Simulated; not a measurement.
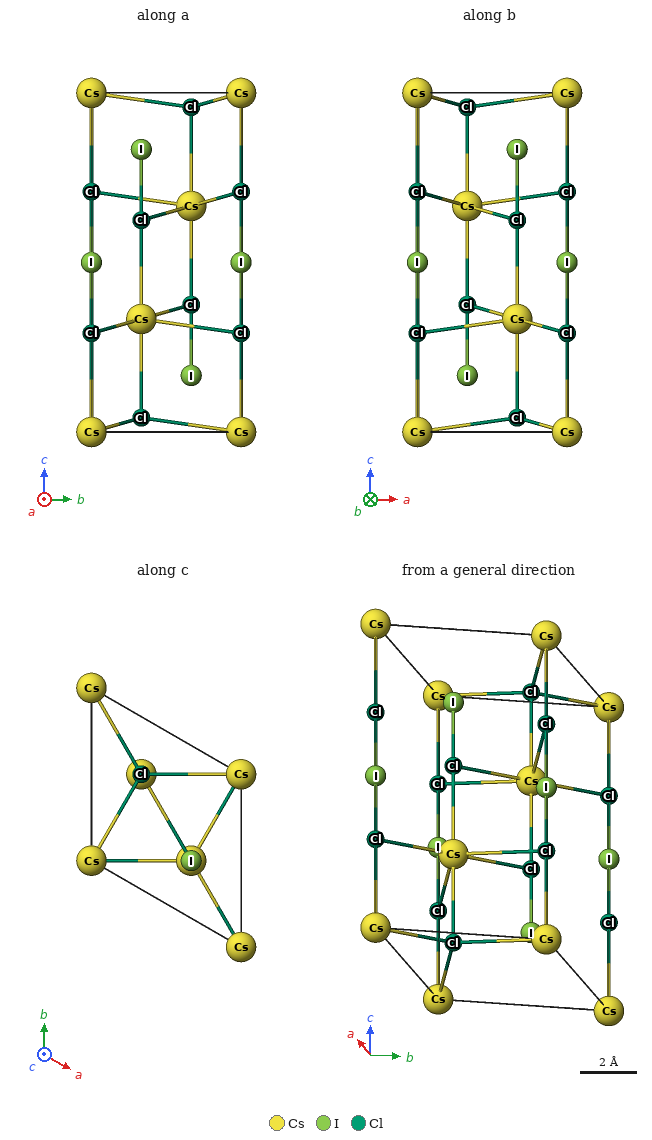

Ball-and-stick drawing of the structure, looking along the a axis, along the b axis, along the c axis and from a general direction. Thin lines show the conventional unit cell, with boundary atoms drawn in all their periodic places.

Connected in the drawing: Cl–Cs up to 4.50 Å, Cl–I up to 2.80 Å (cut-off distances).

What ratio of elements does the structure have?

CsICl₂. The cell holds 3 Cs, 3 I, 6 Cl, counting shared atoms by their share.

To which lattice type does it belong?

Rhombohedral (trigonal R) lattice; the crystal system is trigonal.

Identify the space group.

R-3m (No. 166), with Cs on 3a, I on 3b and Cl on 6c.

Provenance: a structure based on an entry of the Crystallography Open Database. It was relaxed at fixed volume with DFT PBE, scalar-relativistic, plane waves, PAW.

The PBE fixed-volume relaxation behind this (4 atoms in its input) took 14 s (wall time) on one thread of Intel Xeon 6975P-C (Granite Rapids). The host was shared, and the program was a development build.
